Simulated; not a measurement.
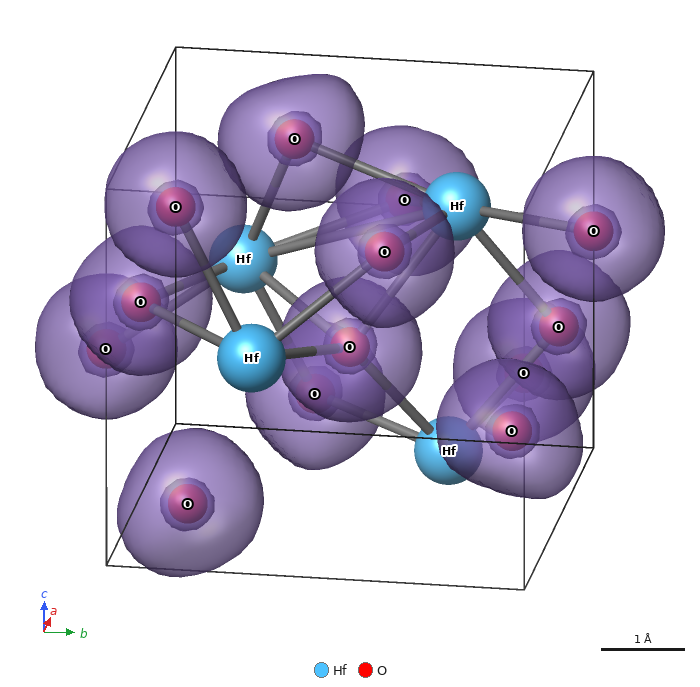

Figure 1: HfO2. Isosurface of the ELF at 0.65 (purple), seen at an oblique angle. Only the valence region is drawn (cores and ρ < 0.01 e/Å³ removed). Sticks mark near contacts.

Space group P2₁2₁2; a structure from a database of computed crystals, not necessarily the ambient phase; computed pressure about 10 GPa in this cell.

All numbers below come from Kohn-Sham DFT of a periodic cell, PBE, built-in PAW.

Core electrons are frozen (PAW), and the valence fields are smoothed inside the atomic spheres.

```
Hf O
1.0
     5.08032    0.00000    0.00000
     0.00000    5.16487    0.00000
     0.00000    0.00000    4.89088
Hf O
4 8
Direct
  0.22259 0.78180 0.27207
  0.72259 0.71820 0.72793
  0.77741 0.21820 0.27207
  0.27741 0.28180 0.72793
  0.18682 0.16365 0.10453
  0.68682 0.33635 0.89547
  0.81318 0.83635 0.10453
  0.31318 0.66365 0.89547
  0.00000 0.50000 0.48905
  0.50000 0.00000 0.51095
  0.00000 0.00000 0.57562
  0.50000 0.50000 0.42438
```

### Identify the bonds, lone pairs and shells in this picture.

At this value the surface marks out eight regions wrapped around O (the valence shell of each), counted in one cell of 12 atoms. Any copies at cell faces, edges or corners count once. Along the contacts the grid gives the following. Hf–O (1.99 Å): the ELF peaks at about 0.80 in the valence shell of O, 0.6 Å from its nucleus, and drops to about 0.20 between the two atoms; no localised pair shows between them. Hf–Hf (3.19 Å): the ELF is about 0.10 at the midpoint (no shared electron pair shows on this line).

### Metal or insulator at this level of theory?

It is gapped, with a Kohn–Sham gap of 3.9 eV on the k-point mesh, an upper bound to the gap of this method.

Time and hardware: the PBE single point behind this (12 atoms in its input) took 15 s of wall time on 4 threads of Arm Neoverse V2, with a peak memory of 0.7 GiB. Launch command: `dft run input.yaml --threads 4 --pin off --max-ram 11264MiB --backend cpu --events-out ev --progress --plain --runs-dir out`. The host was shared with other jobs. The program was a development build.
